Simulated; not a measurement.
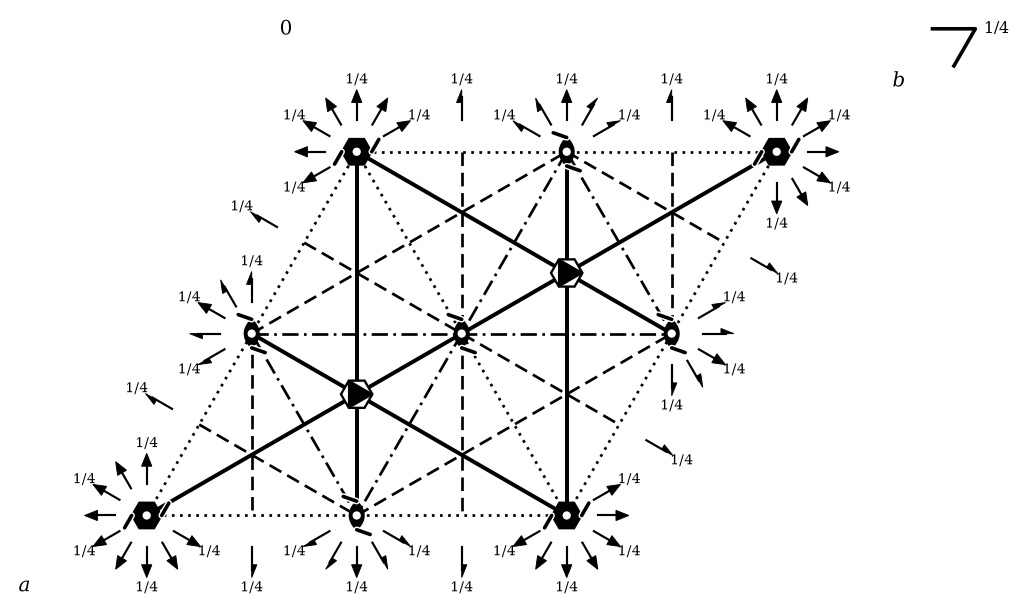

Symmetry elements of a space group, projected down c, computed from the operations of a computed or model structure of composition Cu.

Symbols follow the International Tables: origin at the upper left, the third axis towards the viewer; heavy, dashed, dotted, dash-dotted and dash-dot-dot lines are mirror, in-plane glide, out-of-plane glide, diagonal (n; with arrows d) and double (e) glide planes seen edge on; arrows at the rim are 2 (full head) and 2₁ (half head) axes in the plane; the corner sign is a plane parallel to the page; fractions are heights. Handed screw axes carry their printed symbol instead of tails.

Identify the space group.

Answer. P6_3/mmc (No. 194); primitive hexagonal, point group 6/mmm, 24 general positions a cell.

List the elements shown.

Answer. −6 axes along c at (1/3, 2/3), (2/3, 1/3); 6₃ axes along c at (0, 0); 2₁ axes along c at (0, 1/2), (1/2, 0), (1/2, 1/2); inversion centres at (0, 0), (0, 1/2), (1/2, 0), (1/2, 1/2); mirror planes holding c and [1 2 0] or [2 1 0] or [−1 1 0]; in-plane glide planes holding c and [1 2 0] or [2 1 0] or [−1 1 0]; c glide planes normal to a*, at x = 0; n glide planes normal to a*, at x = 1/2; c glide planes normal to b*, at y = 0; n glide planes normal to b*, at y = 1/2; c glide planes holding c and [1 1 0]; diagonal glide planes holding c and [1 1 0]; a mirror plane normal to c at height 1/4; 2 axes along [1 1 0] at height 0; 2 axes along [1 2 0] at height 1/4; 2 axes along [2 1 0] at height 1/4; 2 axes along [−1 1 0] at height 1/4; 2 axes along a at height 0; 2 axes along b at height 0; 2₁ axes along [1 1 0] at height 0; 2₁ axes along [1 2 0] at height 1/4; 2₁ axes along [2 1 0] at height 1/4; 2₁ axes along [−1 1 0] at height 1/4; 2₁ axes along a at height 0; 2₁ axes along b at height 0. Heights repeat every half period; positions are (a, b) fractions, modulo 1.

Run time: a run of the PBE cell relaxation behind this (4 atoms in its input) took 2 min (wall time) on one thread of Arm Neoverse V1. Launch command: `dft run input.yaml --threads 1 --pin off --max-ram 2560MiB --backend cpu --events-out ev --progress --plain --runs-dir out`. The host was shared, so the time is rough. The program was a development build.
